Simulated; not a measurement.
Start from this file.

```yaml
crystal:
  lattice:
    - [6.11029, 0.00000, 0.00000]
    - [0.00000, 6.11029, 0.00000]
    - [0.00000, 0.00000, 6.11029]
  atoms:
    - { symbol: Y, position: [0.00000, 0.00000, 0.00000] }
    - { symbol: Se, position: [0.50000, 0.00000, 0.00000] }
    - { symbol: Y, position: [0.00000, 0.50000, 0.50000] }
    - { symbol: Se, position: [0.50000, 0.50000, 0.50000] }
    - { symbol: Y, position: [0.50000, 0.00000, 0.50000] }
    - { symbol: Se, position: [0.00000, 0.00000, 0.50000] }
    - { symbol: Y, position: [0.50000, 0.50000, 0.00000] }
    - { symbol: Se, position: [0.00000, 0.50000, 0.00000] }
```

Q: Work out the structure from the coordinates.

A: It has the composition YSe. The symmetry is that of Fm-3m (No. 225), on a face-centred cubic lattice. The arrangement is known as rock salt (NaCl type). One cell contains 4 Y, 4 Se, 8 atoms in all. Y bonds to six Se in an octahedral arrangement at 3.06 Å. Se is coordinated by six Y in an octahedral arrangement at 3.06 Å. The bonds build a three-dimensional framework.

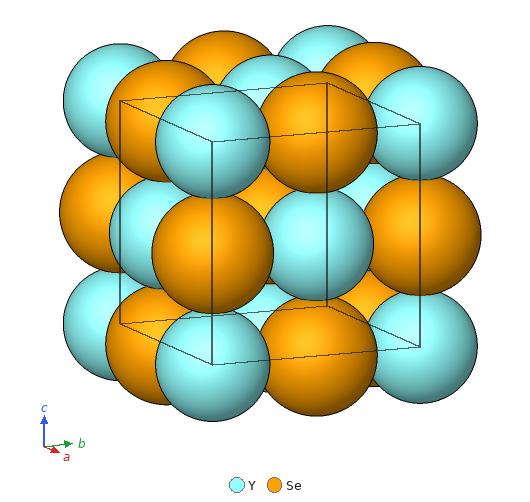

The figure gives a space-filling picture of the atoms, viewed slightly off an axis. Lines trace the edges of the conventional unit cell.

The structure was taken from a structure as deposited in the Crystallography Open Database. Earlier steps of the study may have refined or changed the cell and positions. It was set up as input for a calculation with the program.

Timing: the PBE+rVV10 single point behind this (2 atoms in its input) lasted 0.03 s of wall time on one thread (processor not recorded). Command: `dft run input.yaml --threads 1 --pin off --max-ram 1331MiB --backend cpu --events-out ev --progress --plain --runs-dir out`. The program was a development build.
